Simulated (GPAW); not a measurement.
# Pt (Im-3m) in GPAW: a series of runs

The runs below take Pt through relaxation of cell and atoms, with PBEsol.

Everything below comes from runs of GPAW 26.7.0. Logs are shortened: lines on timing, memory, paths and dates and some standing lists are left out, and cuts for length are marked. The log counts tension as positive stress, the text compression.

### Step 1. The crystal as given

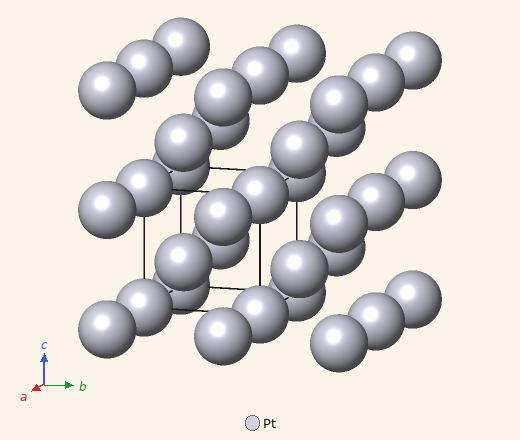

The structure, seen slightly off an axis (platinum light grey).

This isn't the form of Pt at room conditions, which is fcc.

### Step 2. Relaxation of cell and atoms, PBEsol, target pressure 2 GPa, at which the enthalpy is minimised

Input file run.py:

```python
from ase import Atoms
from ase.filters import FrechetCellFilter
from ase.io import write
from ase.optimize import BFGS
from ase.units import GPa
from gpaw import GPAW, PW, setup_paths

setup_paths.insert(0, '.')

atoms = Atoms(['Pt'],
              cell=[[-1.58422, 1.58422, 1.58422],
                    [1.58422, -1.58422, 1.58422],
                    [1.58422, 1.58422, -1.58422]],
              scaled_positions=[[0.0, 0.0, 0.0]],
              pbc=True)

calc = GPAW(mode=PW(600),
            xc='PBEsol',
            kpts={'size': (12, 12, 12), 'gamma': True},
            occupations={'name': 'fermi-dirac', 'width': 0.05},
            nbands=17,
            convergence={'density': 1e-05, 'forces': 0.0001},
            maxiter=150,
            txt='gpaw.txt')
atoms.calc = calc
opt = BFGS(FrechetCellFilter(atoms, scalar_pressure=2 * GPa), trajectory='relax.traj', logfile='-')
done = opt.run(fmax=0.02, steps=60)
calc.write('gs.gpw')
write('result.traj', atoms)
print('Converged:', done)
print('Cell:', atoms.cell.cellpar().round(4))
print('Volume:', round(atoms.get_volume(), 4))
print(atoms.get_scaled_positions().round(5))
```

Potentials or basis: PAW data sets generated in the run's folder for this functional, pw.

Command:

```sh
$ gpaw-setup -f PBEsol Pt
$ OMP_NUM_THREADS=1 python run.py
```

gpaw.txt:

```text
__  _  _
 | _ |_)|_||  |
 |__||  | ||/\| - 26.7.0

Input parameters:
  mode=PW(ecut=600.0),
  convergence={'density': 1e-05, 'forces': 0.0001},
  kpts=MonkhorstPack(size=(12, 12, 12), gamma=True),
  maxiter=150,
  nbands=17,
  occupations=Occupations(name='fermi-dirac', width=0.05),
  xc=XC(name='PBEsol')

Diagonalizing LCAO Hamiltonian
Converting LCAO to pw mode

       Pt

Atoms  # Å, Bohr magnetons
|   | symbol |        x |        y |        z |    initial magnetic moments |
|---|--------|----------|----------|----------|-----------------------------|
| 0 |     Pt | 0.000000 | 0.000000 | 0.000000 | ( 0.0000,  0.0000,  0.0000) |

Unit cell  # Å
| periodic |         x |         y |         z |  lengths |     angles |
|----------|-----------|-----------|-----------|----------|------------|
|      yes | -1.584220 |  1.584220 |  1.584220 | 2.743950 | 109.471221 |
|      yes |  1.584220 | -1.584220 |  1.584220 | 2.743950 | 109.471221 |
|      yes |  1.584220 |  1.584220 | -1.584220 | 2.743950 | 109.471221 |
[... 163 lines left out ...]
SCF iterations
|iter     | |      energy | eigst |  dens |force |
|---------|-|-------------|-------|-------|------|
|iter:   1| |   -7.644550 | +0.03 |       |      |
|iter:   2| |   -7.548308 | -2.97 | -1.18 |      |
|iter:   3| |   -7.184788 | -2.24 | -1.23 |      |
|iter:   4| |   -7.182126 | -3.84 | -2.26 |      |
|iter:   5| |   -7.181537c| -3.61 | -2.50 |      |
|iter:   6| |   -7.181556c| -5.88 | -3.61 |      |
|iter:   7| |   -7.181562c| -6.13 | -3.81 |      |
|iter:   8| |   -7.181562c| -7.48c| -4.93 |      |
|iter:   9| |   -7.181563c| -8.00c| -5.41c|      |
|iter:  10| |   -7.181563c| -8.76c| -6.44c|-23.42c|

Converged in 10 steps
Energy contributions relative to reference atoms: (reference = -500235.591001)
[... 37 lines left out ...]
No gap
No difference between direct/indirect transitions

Stress tensor  # eV/Ang^3
|         x |         y |        z |
|-----------|-----------|----------|
|  0.071614 | -0.000000 | 0.000000 |
| -0.000000 |  0.071614 | 0.000000 |
|  0.000000 |  0.000000 | 0.071614 |

Forces  # eV/Ang
|       x |        y |       z |
|---------|----------|---------|
| 0.00000 | -0.00000 | 0.00000 |  # Pt   0

Interpolating wave functions to new cell

       Pt

Atoms  # Å, Bohr magnetons
|   | symbol |        x |         y |        z |    initial magnetic moments |
|---|--------|----------|-----------|----------|-----------------------------|
| 0 |     Pt | 0.000000 | -0.000000 | 0.000000 | ( 0.0000,  0.0000,  0.0000) |

Unit cell  # Å
| periodic |         x |         y |         z |  lengths |     angles |
|----------|-----------|-----------|-----------|----------|------------|
|      yes | -1.554238 |  1.554238 |  1.554238 | 2.692019 | 109.471221 |
|      yes |  1.554238 | -1.554238 |  1.554238 | 2.692019 | 109.471221 |
|      yes |  1.554238 |  1.554238 | -1.554238 | 2.692019 | 109.471221 |
[... 215 lines left out ...]
No gap
No difference between direct/indirect transitions

Stress tensor  # eV/Ang^3
|         x |         y |         z |
|-----------|-----------|-----------|
| -0.017205 | -0.000000 | -0.000000 |
| -0.000000 | -0.017205 |  0.000000 |
| -0.000000 |  0.000000 | -0.017205 |

Forces  # eV/Ang
|       x |        y |       z |
|---------|----------|---------|
| 0.00000 | -0.00000 | 0.00000 |  # Pt   0

Interpolating wave functions to new cell

       Pt

Atoms  # Å, Bohr magnetons
|   | symbol |        x |        y |         z |    initial magnetic moments |
|---|--------|----------|----------|-----------|-----------------------------|
| 0 |     Pt | 0.000000 | 0.000000 | -0.000000 | ( 0.0000,  0.0000,  0.0000) |

Unit cell  # Å
| periodic |         x |         y |         z |  lengths |     angles |
|----------|-----------|-----------|-----------|----------|------------|
|      yes | -1.555734 |  1.555734 |  1.555734 | 2.694610 | 109.471221 |
|      yes |  1.555734 | -1.555734 |  1.555734 | 2.694610 | 109.471221 |
|      yes |  1.555734 |  1.555734 | -1.555734 | 2.694610 | 109.471221 |
[... 163 lines left out ...]
SCF iterations
|iter     | |      energy | eigst |  dens |force |
|---------|-|-------------|-------|-------|------|
|iter:   1| |   -7.209209 | -3.39 |       |      |
|iter:   2| |   -7.209134 | -6.67 | -2.73 |      |
|iter:   3| |   -7.208881c| -5.43 | -2.79 |      |
|iter:   4| |   -7.208891c| -6.59 | -3.64 |      |
|iter:   5| |   -7.208896c| -6.37 | -3.95 |      |
|iter:   6| |   -7.208896c| -7.91c| -4.95 |      |
|iter:   7| |   -7.208896c| -8.13c| -5.25c|      |
|iter:   8| |   -7.208896c| -8.85c| -6.84c|-24.52c|

Converged in 8 steps
Energy contributions relative to reference atoms: (reference = -500235.591001)
[... 37 lines left out ...]
No gap
No difference between direct/indirect transitions

Stress tensor  # eV/Ang^3
|         x |         y |         z |
|-----------|-----------|-----------|
| -0.012047 | -0.000000 |  0.000000 |
| -0.000000 | -0.012047 | -0.000000 |
|  0.000000 | -0.000000 | -0.012047 |

Forces  # eV/Ang
|       x |       y |       z |
|---------|---------|---------|
| 0.00000 | 0.00000 | 0.00000 |  # Pt   0

# Writing to gs.gpw (mode='')
```

It took 29 s on 1 thread of Arm Neoverse V2, shared host; peak memory 0.17 GiB.

Results:

| Quantity | Value |
| --- | --- |
| Free energy | -7.2117 eV |
| Relaxed volume | 15.06 Å³/atom |
| Relaxed cell | a = 2.695 Å, b = 2.695 Å, c = 2.695 Å, α = 109.47°, β = 109.47°, γ = 109.47° |
| Space group after relaxing | Im-3m (No. 229) |
| Energy change on relaxing (the enthalpy is what falls) | -27.3 meV/atom |
| Ionic steps | 3 |
| Pressure after relaxing | 1.9 GPa |
| Band gap on the k mesh | none (metal or under the smearing width) |

The path:
```tsv
step	energy change (eV)	largest force (eV/Å)	pressure (GPa)	volume (Å³)
1	0.0000	0.0000	-11.47	15.90
2	-0.0267	0.0000	2.76	15.02
3	-0.0273	0.0000	1.93	15.06
```

Final structure:
```
Pt
1.0
    -1.55573    1.55573    1.55573
     1.55573   -1.55573    1.55573
     1.55573    1.55573   -1.55573
Pt
1
Direct
  0.00000 0.00000 0.00000
```

Caveat: later steps reuse the first step's grids. Spin-orbit coupling is left out, which matters for the levels of Pt.

### Step 3. Relaxation of cell and atoms, PBEsol, target pressure 5 GPa, at which the enthalpy is minimised

Changes to run.py since step 2:

```diff
@@ -25,3 +25,3 @@
 atoms.calc = calc
-opt = BFGS(FrechetCellFilter(atoms, scalar_pressure=2 * GPa), trajectory='relax.traj', logfile='-')
+opt = BFGS(FrechetCellFilter(atoms, scalar_pressure=5 * GPa), trajectory='relax.traj', logfile='-')
 done = opt.run(fmax=0.02, steps=60)
```

Potentials or basis: PAW data sets generated in the run's folder for this functional, pw.

Command:

```sh
$ gpaw-setup -f PBEsol Pt
$ OMP_NUM_THREADS=1 python run.py
```

gpaw.txt:

```text
__  _  _
 | _ |_)|_||  |
 |__||  | ||/\| - 26.7.0

Input parameters:
  mode=PW(ecut=600.0),
  convergence={'density': 1e-05, 'forces': 0.0001},
  kpts=MonkhorstPack(size=(12, 12, 12), gamma=True),
  maxiter=150,
  nbands=17,
  occupations=Occupations(name='fermi-dirac', width=0.05),
  xc=XC(name='PBEsol')

Diagonalizing LCAO Hamiltonian
Converting LCAO to pw mode

       Pt

Atoms  # Å, Bohr magnetons
|   | symbol |        x |        y |        z |    initial magnetic moments |
|---|--------|----------|----------|----------|-----------------------------|
| 0 |     Pt | 0.000000 | 0.000000 | 0.000000 | ( 0.0000,  0.0000,  0.0000) |

Unit cell  # Å
| periodic |         x |         y |         z |  lengths |     angles |
|----------|-----------|-----------|-----------|----------|------------|
|      yes | -1.584220 |  1.584220 |  1.584220 | 2.743950 | 109.471221 |
|      yes |  1.584220 | -1.584220 |  1.584220 | 2.743950 | 109.471221 |
|      yes |  1.584220 |  1.584220 | -1.584220 | 2.743950 | 109.471221 |
[... 216 lines left out ...]
No gap
No difference between direct/indirect transitions

Stress tensor  # eV/Ang^3
|         x |         y |        z |
|-----------|-----------|----------|
|  0.071614 | -0.000000 | 0.000000 |
| -0.000000 |  0.071614 | 0.000000 |
|  0.000000 |  0.000000 | 0.071614 |

Forces  # eV/Ang
|       x |        y |       z |
|---------|----------|---------|
| 0.00000 | -0.00000 | 0.00000 |  # Pt   0

Interpolating wave functions to new cell

       Pt

Atoms  # Å, Bohr magnetons
|   | symbol |        x |         y |        z |    initial magnetic moments |
|---|--------|----------|-----------|----------|-----------------------------|
| 0 |     Pt | 0.000000 | -0.000000 | 0.000000 | ( 0.0000,  0.0000,  0.0000) |

Unit cell  # Å
| periodic |         x |         y |         z |  lengths |     angles |
|----------|-----------|-----------|-----------|----------|------------|
|      yes | -1.547640 |  1.547640 |  1.547640 | 2.680591 | 109.471221 |
|      yes |  1.547640 | -1.547640 |  1.547640 | 2.680591 | 109.471221 |
|      yes |  1.547640 |  1.547640 | -1.547640 | 2.680591 | 109.471221 |
[... 215 lines left out ...]
No gap
No difference between direct/indirect transitions

Stress tensor  # eV/Ang^3
|         x |         y |         z |
|-----------|-----------|-----------|
| -0.040954 | -0.000000 | -0.000000 |
| -0.000000 | -0.040954 |  0.000000 |
| -0.000000 |  0.000000 | -0.040954 |

Forces  # eV/Ang
|        x |       y |       z |
|----------|---------|---------|
| -0.00000 | 0.00000 | 0.00000 |  # Pt   0

Interpolating wave functions to new cell

       Pt

Atoms  # Å, Bohr magnetons
|   | symbol |        x |         y |        z |    initial magnetic moments |
|---|--------|----------|-----------|----------|-----------------------------|
| 0 |     Pt | 0.000000 | -0.000000 | 0.000000 | ( 0.0000,  0.0000,  0.0000) |

Unit cell  # Å
| periodic |         x |         y |         z |  lengths |     angles |
|----------|-----------|-----------|-----------|----------|------------|
|      yes | -1.550578 |  1.550578 |  1.550578 | 2.685680 | 109.471221 |
|      yes |  1.550578 | -1.550578 |  1.550578 | 2.685680 | 109.471221 |
|      yes |  1.550578 |  1.550578 | -1.550578 | 2.685680 | 109.471221 |
[... 215 lines left out ...]
No gap
No difference between direct/indirect transitions

Stress tensor  # eV/Ang^3
|         x |         y |         z |
|-----------|-----------|-----------|
| -0.030170 |  0.000000 | -0.000000 |
|  0.000000 | -0.030170 |  0.000000 |
| -0.000000 |  0.000000 | -0.030170 |

Forces  # eV/Ang
|        x |       y |       z |
|----------|---------|---------|
| -0.00000 | 0.00000 | 0.00000 |  # Pt   0

# Writing to gs.gpw (mode='')
```

Wall time 30 s (1 thread of Arm Neoverse V2, shared host); peak memory 0.17 GiB.

Results:

```
Free energy                                            : -7.2085 eV
Relaxed volume                                         : 14.91 Å³/atom
Relaxed cell                                           : a = 2.686 Å, b = 2.686 Å, c = 2.686 Å, α = 109.47°, β = 109.47°, γ = 109.47°
Space group after relaxing                             : Im-3m (No. 229)
Energy change on relaxing (the enthalpy is what falls) : -24.2 meV/atom
Ionic steps                                            : 3
Pressure after relaxing                                : 4.8 GPa
Band gap on the k mesh                                 : none (metal or under the smearing width)
```

Step by step:
| step | energy change (eV) | largest force (eV/Å) | pressure (GPa) | volume (Å³) |
| --- | --- | --- | --- | --- |
| 1 | 0.0000 | 0.0000 | -11.47 | 15.90 |
| 2 | -0.0212 | 0.0000 | 6.56 | 14.83 |
| 3 | -0.0242 | 0.0000 | 4.83 | 14.91 |

Final structure:
```
Pt
1.0
    -1.55058    1.55058    1.55058
     1.55058   -1.55058    1.55058
     1.55058    1.55058   -1.55058
Pt
1
Direct
  0.00000 0.00000 0.00000
```

Caveat: later steps reuse the first step's grids. Spin-orbit coupling is left out, which matters for the levels of Pt.

### Step 4. Relaxation of cell and atoms, PBEsol, target pressure 10 GPa, at which the enthalpy is minimised

Changes to run.py since step 3:

```diff
@@ -25,3 +25,3 @@
 atoms.calc = calc
-opt = BFGS(FrechetCellFilter(atoms, scalar_pressure=5 * GPa), trajectory='relax.traj', logfile='-')
+opt = BFGS(FrechetCellFilter(atoms, scalar_pressure=10 * GPa), trajectory='relax.traj', logfile='-')
 done = opt.run(fmax=0.02, steps=60)
```

Command:

```sh
$ gpaw-setup -f PBEsol Pt
$ OMP_NUM_THREADS=1 python run.py
```

Wall time 36 s (1 thread of Arm Neoverse V2, shared host); peak memory 0.18 GiB.

Results (log left out):

* Free energy: -7.1972 eV
* Relaxed volume: 14.67 Å³/atom
* Relaxed cell: a = 2.671 Å, b = 2.671 Å, c = 2.671 Å, α = 109.47°, β = 109.47°, γ = 109.47°
* Space group after relaxing: Im-3m (No. 229)
* Energy change on relaxing (the enthalpy is what falls): -13.0 meV/atom
* Ionic steps: 4
* Pressure after relaxing: 10.0 GPa
* Band gap on the k mesh: none (metal or under the smearing width)

Step by step:
```tsv
step	energy change (eV)	largest force (eV/Å)	pressure (GPa)	volume (Å³)
1	0.0000	0.0000	-11.47	15.90
2	-0.0018	0.0000	13.47	14.52
3	-0.0141	0.0000	9.57	14.69
4	-0.0130	0.0000	9.99	14.67
```

Final structure:
```
Pt
1.0
    -1.54205    1.54205    1.54205
     1.54205   -1.54205    1.54205
     1.54205    1.54205   -1.54205
Pt
1
Direct
  0.00000 0.00000 0.00000
```

Levels at points of the mesh, in eV from the Fermi level:
```tsv
k point	band 5	band 6	band 7	band 8	band 9	band 10	band 11	band 12
(0.00, 0.00, 0.00)	-3.79	-3.79	-3.79	-1.04	-1.04	17.64	17.64	17.64
(0.50, 0.50, 0.00)	-5.38	-1.22	-0.65	0.11	1.30	7.11	13.57	16.92
(0.50, 0.50, 0.50)	-6.71	0.69	0.69	0.69	8.00	8.00	8.00	14.12
```

Caveat: later steps reuse the first step's grids.

### Step 5. Summary

| cell | target pressure | gap on the mesh (eV) | pressure (GPa) |
| --- | --- | --- | --- |
| relaxed to 2 GPa | 2 GPa | none | 1.9 |
| relaxed to 5 GPa | 5 GPa | none | 4.8 |
| relaxed to 10 GPa | 10 GPa | none | 10.0 |

Alike in all rows: task relaxation of cell and atoms; level PBEsol; potentials or basis PAW data sets generated in the run's folder for this functional, pw; no spin polarisation; k mesh 12 × 12 × 12; cutoff (eV) 600; smearing fermi-dirac 0.05 eV.

Caveats: later steps reuse the first step's grids.

Total energies depend on the potentials used, so only differences within one code and one set of settings carry meaning.
